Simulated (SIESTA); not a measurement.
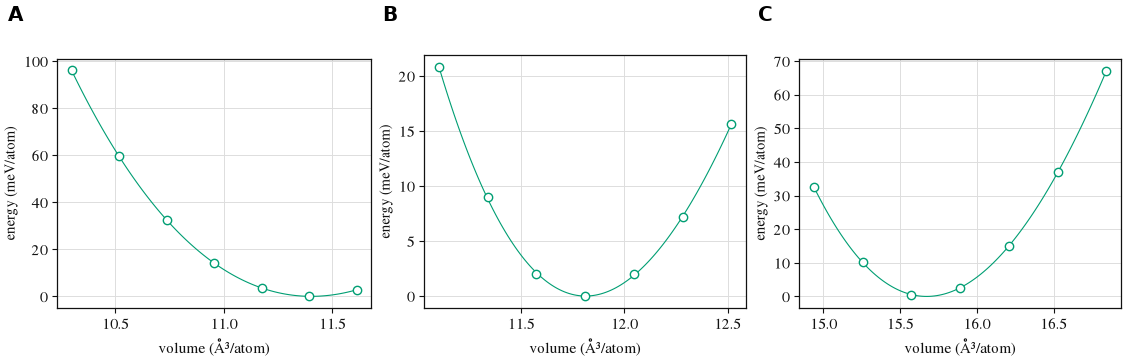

Each panel shows the energy against volume for one of these solids: Cu, Fm-3m (No. 225); HfO₂, Pca2_1 (No. 29); Mo, Im-3m (No. 229).

Method: DFT in numerical atomic orbitals with pseudopotentials, no spin polarisation; energies at scaled volumes of the given cell, shape and fractions fixed, counted from the fit's minimum, third-order Birch-Murnaghan fit (SIESTA 5.4.2). Level: PBE.

Question: Which panel belongs to which solid?

Answer: A is HfO₂ (energy from 0.01 meV/atom to 96.11 meV/atom, V0 11.4 Å³/atom, B0 240 GPa); B is Cu (energy from −0.02 meV/atom to 20.81 meV/atom, V0 11.81 Å³/atom, B0 135 GPa); C is Mo (energy from 0.55 meV/atom to 67.09 meV/atom, V0 15.67 Å³/atom, B0 278 GPa).

For Cu, limits of the calculation: short basis over semicore shells.

For HfO₂, limits of the calculation: mulliken charges of long orbitals; short basis over semicore shells; valence orbitals made in semicore potential; shape and atomic fractions are frozen while scaling, which makes layered, chain and framework solids too stiff.

Run times: 3 timed runs behind this (PBE equation of state) took 3.7 to 23 min of wall time each, on one thread of various Arm Neoverse and Intel Xeon processors. The hosts were shared with other jobs.
